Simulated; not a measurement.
**BaBiO3: a trial structure relaxed**

Where does BaBiO3 go from the start given, structure reported for this formula (C2/m, No. 12)?

Computed with an electronic-structure code (DFT PBEsol, scalar-relativistic, plane waves, PAW, unless a step's input says otherwise).

## 1. Starting point

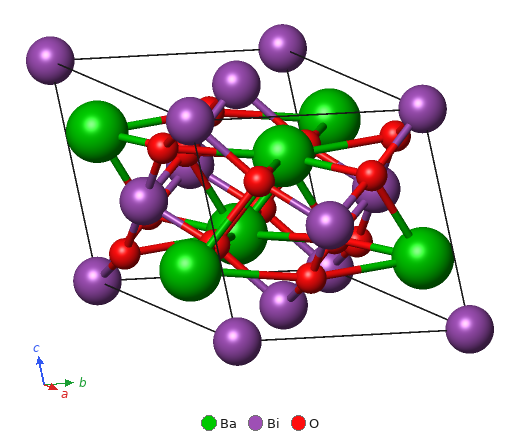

Start, viewed slightly off an axis; barium green, bismuth purple, oxygen red. Atoms on the faces are drawn again on the opposite ones. The cell drawn here is the conventional one.

Coordinates:

```
CELL_PARAMETERS angstrom
5.31028 -3.06610 0.00000
5.31028 3.06610 0.00000
-3.58183 0.00000 5.04236
ATOMIC_POSITIONS crystal
Ba 0.24900 0.24900 0.74560
Ba 0.75100 0.75100 0.25440
Bi 0.00000 0.00000 0.00000
Bi 0.50000 0.50000 0.50000
O 0.26110 0.26110 0.19470
O 0.73890 0.73890 0.80530
O 0.70653 0.22253 0.70223
O 0.77747 0.29347 0.29777
O 0.29347 0.77747 0.29777
O 0.22253 0.70653 0.70223
```

## 2. A first look at the start

The input, input.yaml:

```yaml
crystal:
  lattice:
    - [5.3102800018, -3.0661, 0.0]
    - [5.3102800018, 3.0661, 0.0]
    - [-3.5818286711, 0.0, 5.0423552903]
  atoms:
    - { symbol: Ba, position: [0.249, 0.249, 0.7456] }
    - { symbol: Ba, position: [0.751, 0.751, 0.2544] }
    - { symbol: Bi, position: [0.0, 0.0, 0.0] }
    - { symbol: Bi, position: [0.5, 0.5, 0.5] }
    - { symbol: O, position: [0.2611, 0.2611, 0.1947] }
    - { symbol: O, position: [0.7389, 0.7389, 0.8053] }
    - { symbol: O, position: [0.70653, 0.22253, 0.70223] }
    - { symbol: O, position: [0.77747, 0.29347, 0.29777] }
    - { symbol: O, position: [0.29347, 0.77747, 0.29777] }
    - { symbol: O, position: [0.22253, 0.70653, 0.70223] }
basis:
  ecutwfc: 420
kpoints:
  mp_grid: { grid: [4, 4, 4] }
hamiltonian:
  xc: pbesol
scf:
  occupations: { method: gaussian, width: 0.1 }
  lower_state_search: "off"
output:
  forces: true
  stress: true
  eigenvalues: true
```

Run with:

```
> dft run input.yaml --threads 1 --pin off --max-ram 2560MiB --backend cpu --events-out ev --progress --plain --runs-dir out
```

Standard output (excerpt; [...] marks lines left out):

```text
Warning: RAYON_NUM_THREADS=1 ignored (pool sized by the plan → 1); use --threads N
[...]
Pseudopotentials: kind: paw
Pseudopotential: Ba, paw, valence charge 10, recommended cutoff 420 eV (normal), Ba.paw
Pseudopotential: Bi, paw, valence charge 15, recommended cutoff 420 eV (normal), Bi.paw
Pseudopotential: O, paw, valence charge 6, recommended cutoff 420 eV (normal), O.paw
Functional definition: PBEsol
[...]
Crystal: 10 atoms, lattice volume = 164.198 Å³
Basis set: ecut = 420 eV, 3187 PW (Γ), exchange–correlation on 90×90×90 points (8 copies of the dense FFT grid, shifted against one another)
Bands: 53, of which v1, the nominal top of the filled ones, is band 43 counted from 1 (42 counted from 0)
[...]
Entropy (-TS):   -0.002410 eV (-0.241 meV/atom)
Fermi energy:    10.274081 eV
[...]
--- Forces (eV/Å), atoms counted from 1 ---
  atom   1  Ba     0.03467945    -0.00000000    -0.07318864
  atom   2  Ba    -0.03467945     0.00000000     0.07318864
  atom   3  Bi    -0.00000000     0.00000000     0.00000000
  atom   4  Bi     0.00000000     0.00000000     0.00000000
  atom   5  O     -0.18158669    -0.00000000    -0.32777399
  atom   6  O      0.18158669     0.00000000     0.32777399
  atom   7  O     -0.24667154    -0.21288920     0.09827842
  atom   8  O      0.24667154    -0.21288920    -0.09827842
[...]
--- Stress (GPa, compression-positive) ---
        0.071649       0.000000       0.077840
        0.000000       0.014662       0.000000
        0.077840       0.000000       0.073888
  P = ⅓ Tr σ = 0.0534 GPa (0.534 kbar)
--- Band table (eV; the first three rows and the last of 24) ---
[...]
```

Run time: 14 s. Hardware: 1 thread of Intel Xeon Platinum 8259CL at 2.50GHz (Skylake/Cascade Lake), shared host; peak memory 0.55 GiB.

The probe gives pressure 0.1 GPa, largest force 0.37 eV/Å, gap on this mesh 0.17 eV. By this gap the next run takes a mesh of 8×8×8 and a smearing of 0.01 eV.

[end of part 1 of 3]
